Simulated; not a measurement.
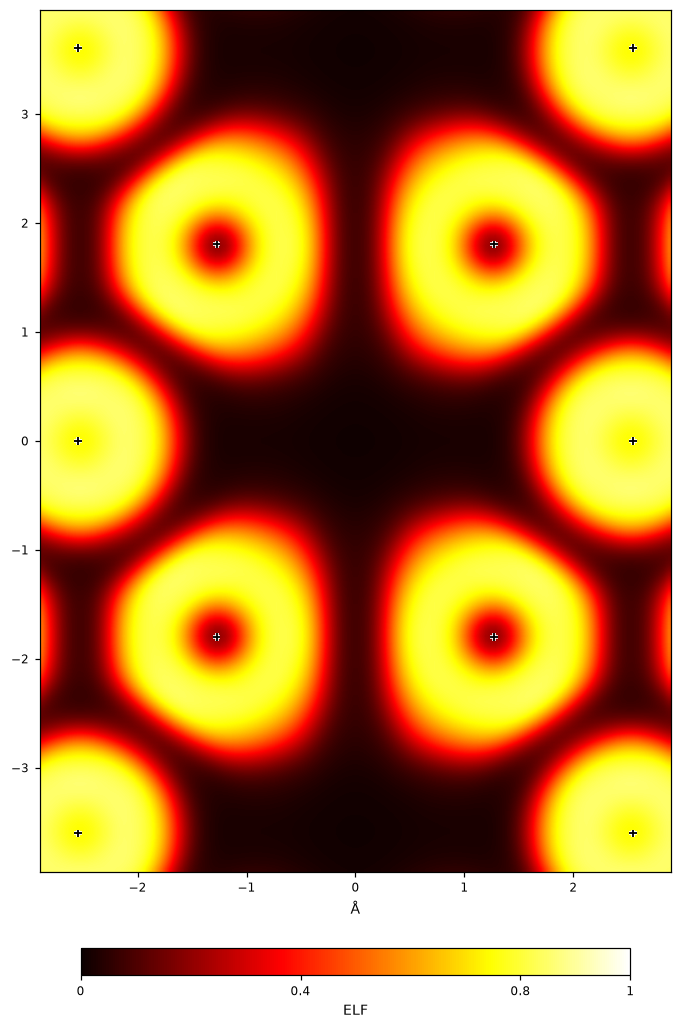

The electron localisation function on a plane through atoms (crosses mark nuclei in the plane).

The calculation used DFT PBE, scalar-relativistic, plane waves, PAW.

Candidates:
A. Al8Ga7NiP16 (cell with a defect), a = 9.54 Å, b = 9.54 Å, c = 9.54 Å, α = 109.43°, β = 109.43°, γ = 109.55°. Spin-polarised.
B. HfO2, a = 5.10 Å, b = 5.10 Å, c = 5.10 Å, α = 90.00°, β = 90.00°, γ = 90.00°. Space group Fm-3m.

Question: Which system is this?

Answer: Candidate B: HfO2 on the (011) plane of the conventional cell, which holds Hf and O. Hf–O (2.21 Å): the ELF peaks at about 0.85 in the valence shell of O, 0.6 Å from its nucleus, and drops to about 0.15 between the two atoms (no localised pair shows between them).

Wall-clock times: PBE cell relaxation (3 atoms), 1.2 s on 4 threads of AMD EPYC 9R45 (Zen 5); PBE relaxation (32 atoms), 86 s on 4 threads of Arm Neoverse V2. This isn't a like-for-like benchmark. The hosts were shared with other jobs. The program was a development build.
